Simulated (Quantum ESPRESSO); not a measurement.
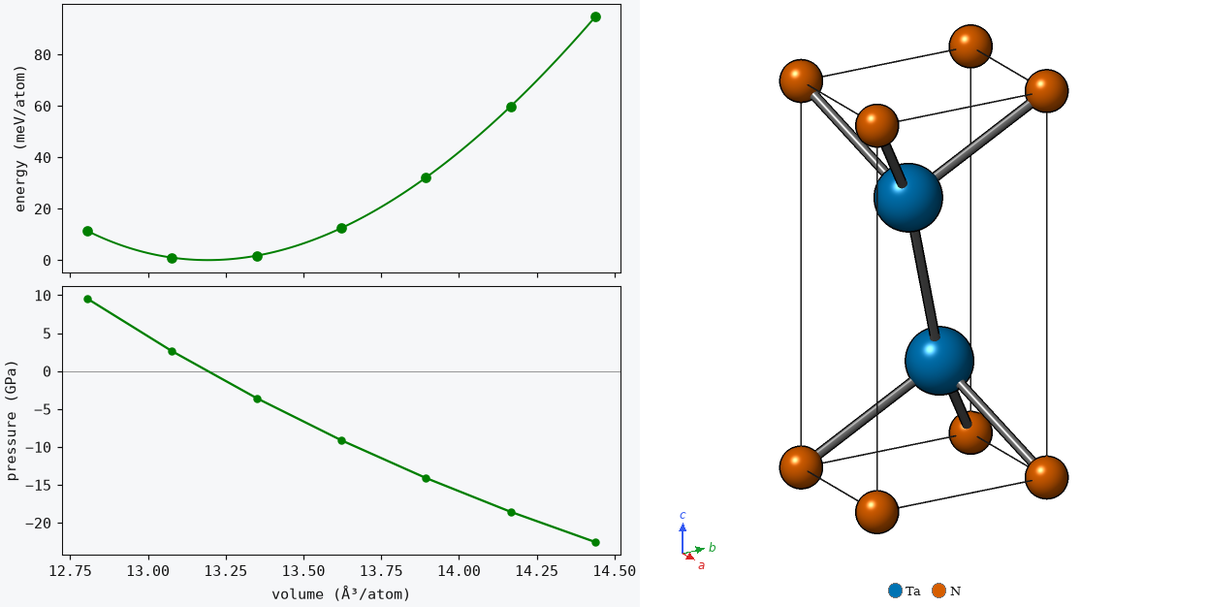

The plot gives the computed energy and pressure against volume for Ta₂N, space group P-3m1 (No. 164). The conventional cell is drawn beside the plot.

Cell as given: a = 3.113 Å, b = 3.113 Å, c = 4.870 Å, α = 90.00°, β = 90.00°, γ = 120.00°; 3 atoms.

Calculation (Quantum ESPRESSO 7.5): plane-wave DFT, no spin polarisation; energies at scaled volumes of the given cell, shape and fractions fixed, counted from the fit's minimum, third-order Birch-Murnaghan fit. Level: PBEsol.

- k mesh: 10×10×6
- occupations: Fermi–Dirac
- smearing width: 0.05 eV
- potentials: GBRV 1.5 PBEsol
- wave cutoff: 761.9 eV
- density cutoff: 6095 eV

Tabulate the plotted points.

```tsv
volume (Å³/atom)	energy (meV/atom)	pressure (GPa)
12.80	11.38	9.56
13.08	0.98	2.63
13.35	1.72	-3.57
13.62	12.47	-9.13
13.89	32.18	-14.11
14.17	59.90	-18.57
14.44	94.80	-22.56
```

Caveats: the atomic fractions, and in a volume scan the shape, are frozen while scaling, which makes layered, chain and framework solids too stiff.

Timing: the PBEsol equation of state behind this (3 atoms in its input) needed 3.2 min (wall time) on 2 MPI ranks of Intel Xeon Platinum 8375C (Ice Lake). Launch command: `OMP_NUM_THREADS=1 mpirun -n 2 pw.x -nk 2 -in pw.in > pw.out`. The host was shared with other jobs, which can slow a run.
